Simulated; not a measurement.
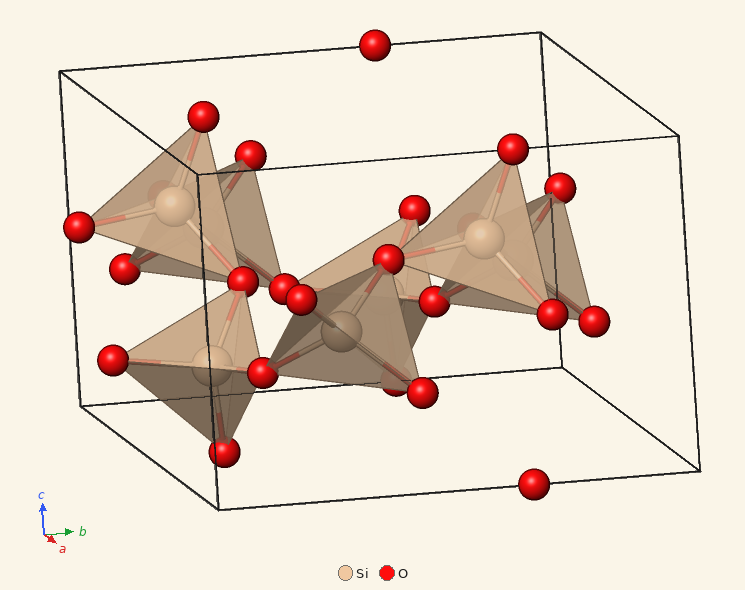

Structure drawing (polyhedral), viewed slightly off an axis. Lines trace the edges of the conventional unit cell. Some atoms of the next cells are drawn as well. Cell: a = 6.963 Å, b = 7.957 Å, c = 5.287 Å, α = 90.00°, β = 101.62°, γ = 90.00°.

Describe the arrangement of the atoms.

It has the composition SiO2. Space group C2 (No. 5), lattice base-centred monoclinic. Counting shared atoms by their share gives 6 Si, 12 O, or 18 atoms. The polyhedra are SiO4 tetrahedra; they share corners. Each Si atom is coordinated by four O in a distorted tetrahedral arrangement at about 1.6 Å. Each O has two Si in a bent arrangement at about 1.6 Å. The bonds build a three-dimensional framework.

The structure comes from a structure listed in the Materials Project. The cell was then strained or its atoms displaced on purpose. An electronic-structure calculation with the program was run on it.

At this level of theory the cell isn't at rest (force components up to 1.3 eV/Å), so its distances can differ from those at equilibrium, the more so the softer the solid.

Run time: the r2SCAN single point behind this (9 atoms in its input) took 14 s on 2 threads of AMD EPYC 9R45 (Zen 5), with a peak memory of 0.77 GiB. The command was `dft run input.yaml --threads 2 --pin off --max-ram 5120MiB --backend cpu --events-out ev --progress --plain --runs-dir out`. The host was shared with other jobs. The program was a development build.
